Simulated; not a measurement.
System: Cu₃Pt, space group Pm-3m (No. 221).

The given structure:
```
CELL_PARAMETERS angstrom
3.71000 0.00000 0.00000
0.00000 3.71000 0.00000
0.00000 0.00000 3.71000
ATOMIC_POSITIONS crystal
Cu 0.00000 0.50000 0.50000
Cu 0.50000 0.00000 0.50000
Cu 0.50000 0.50000 0.00000
Pt 0.00000 0.00000 0.00000
```

Computed with an electronic-structure code: periodic Kohn-Sham DFT of a crystal at fixed atoms, scaled to the stated factor times the given cell; pressure positive in compression, energy less spherical unpolarised free atoms. Level: LDA.

```csv
setting,value
method,all-electron LAPW
relativity,scalar
k mesh,9×9×9
occupations,Fermi–Dirac
smearing width,0.05 eV
basis error target,1 (meV/atom)
nucleus,Gaussian
```

V(given) is 12.77 Å³/atom.

What does the calculation give for the energy less free atoms and pressure against V/V(given)? The V/V(given) takes the values 0.94, 0.98, 1.00, 1.01, 1.04.

The energy less free atoms rises from −5.5829 eV/atom at V/V(given) 0.94 to −5.5027 eV/atom at 1.04. The pressure falls from −0.8 GPa at V/V(given) 0.94 to −17.5 GPa at 1.04.

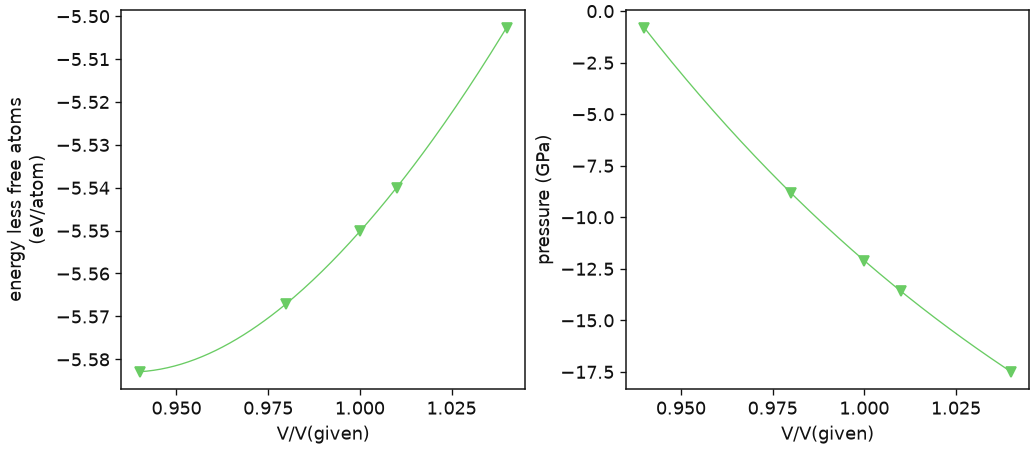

Note: no spin-orbit coupling on heavy atoms; the volumes run don't bracket the minimum of the energy, so any equilibrium value is extrapolated.

Time and hardware: 5 timed runs behind this (inputs of 4 atoms) needed 61 s to 2.1 min of wall time each (median 66 s), on one thread of Arm Neoverse V2. Launch command: `dft run input.yaml --threads 1 --pin off --max-ram 4096MiB --backend cpu --events-out ev --progress --plain --runs-dir out`. The hosts were shared with other jobs. The program was a development build.
